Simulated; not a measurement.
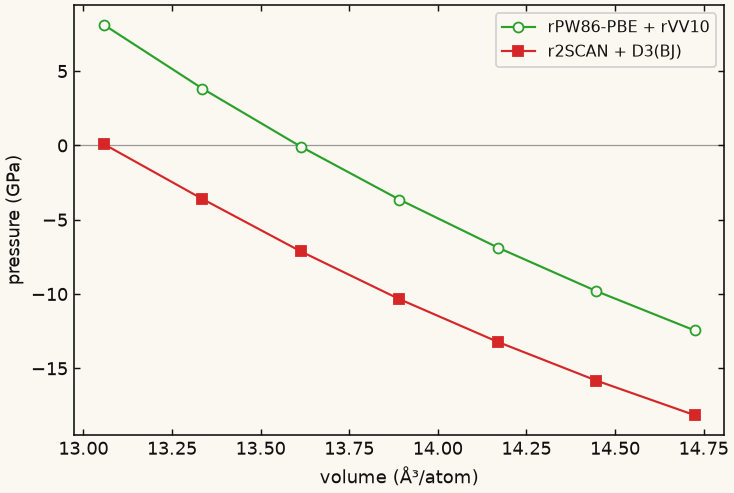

The picture above shows the pressure against volume, with one curve for each functional, for V (space group Im-3m).

Computed with an electronic-structure code: plane-wave DFT, collinear spins; energies at scaled volumes of the given cell, shape and fractions fixed, counted from the fit's minimum, third-order Birch-Murnaghan fit. All runs: collinear spin.

- k mesh: 12×12×12
- occupations: Fermi–Dirac
- smearing width: 0.05 eV
- potentials: built-in PAW

Settings that differ: rPW86-PBE + rVV10: density cutoff 2100 eV, wave cutoff 420 eV; r2SCAN + D3(BJ): density cutoff 2000 eV, wave cutoff 500 eV.

### Order the curves by fitted equilibrium volume, smallest first.

r2SCAN + D3(BJ) 13.076, rPW86-PBE + rVV10 13.607 Å³/atom.

### Order the curves by fitted bulk modulus, smallest first.

rPW86-PBE + rVV10 182.9, r2SCAN + D3(BJ) 191.4 GPa.

Note: the fit and the printed pressures may not fully agree, or the minimum may lie near the end of the range (r2SCAN + D3(BJ)); the functional was run on potentials made for another functional (rPW86-PBE + rVV10); state may lie high (r2SCAN + D3(BJ)).

The computed values:

rPW86-PBE + rVV10:
| volume (Å³/atom) | pressure (GPa) |
| --- | --- |
| 13.06 | 8.12 |
| 13.34 | 3.83 |
| 13.61 | −0.08 |
| 13.89 | −3.64 |
| 14.17 | −6.87 |
| 14.45 | −9.80 |
| 14.72 | −12.45 |

r2SCAN + D3(BJ):
| volume (Å³/atom) | pressure (GPa) |
| --- | --- |
| 13.06 | 0.09 |
| 13.34 | −3.60 |
| 13.61 | −7.13 |
| 13.89 | −10.34 |
| 14.17 | −13.22 |
| 14.45 | −15.82 |
| 14.72 | −18.15 |

Cost: 16 timed runs behind this took 2.9 to 44 s of wall time each (median 5.7 s), on 2 threads of Arm Neoverse N1. For example: r2SCAN+D3(BJ) single point (7 runs), 5.6 to 6.8 s each; r2SCAN+D3(BJ) equation of state, 44 s. This isn't a like-for-like benchmark. The hosts were shared with other jobs. The program was a development build.
